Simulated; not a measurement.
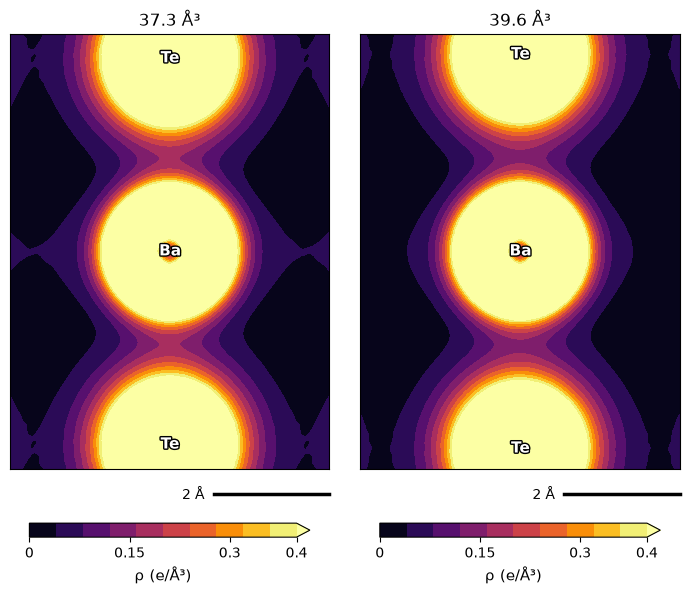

BaTe. The valence pseudo-density of cells scaled evenly to different volumes (given per atom above each panel), on the (011̄) plane of each (indices in the axes of the cell below), at one length scale and on one colour scale.

These are results of DFT, PBEsol, PAW with the program's default frozen-core files, scalar-relativistic, not measurements.

Core electrons are frozen (PAW), and the valence fields are smoothed inside the atomic spheres.

The largest cell:

```
CELL_PARAMETERS angstrom
0.00000 3.41000 3.41000
3.41000 0.00000 3.41000
3.41000 3.41000 0.00000
ATOMIC_POSITIONS crystal
Ba 0.00000 0.00000 0.00000
Te 0.50000 0.50000 0.50000
```

| volume (Å³/atom) | Ba–Te contact in the plane (Å) | ρ at its midpoint (e/Å³) | pressure (GPa) | 
| --- | --- | --- | --- |
| 37.27 | 3.340 | 0.168 | 4.7 | 
| 38.86 | 3.387 | ? | ? | 
| 39.65 | 3.410 | 0.152 | 1.9 | 

Q: What values belong in the row with question marks?

A: Over the known rows ln ρ falls by 1.43 per Å of Ba–Te distance (the line through the two), which gives 0.157 e/Å³ at 3.387 Å; the calculation gives 0.157 e/Å³. For the pressure, a straight line in volume between the neighbouring rows gives 2.8 GPa; the calculation gives 2.8.

Timing: 3 timed runs behind this (inputs of 2 atoms) took 5.4 to 14 s of wall time each, on one thread of Intel Xeon Platinum 8488C (Sapphire Rapids). Launch command: `dft run input.yaml --threads 1 --pin off --max-ram 3072MiB --backend cpu --events-out ev --progress --plain --runs-dir out`. The hosts were shared with other jobs. The program was a development build.
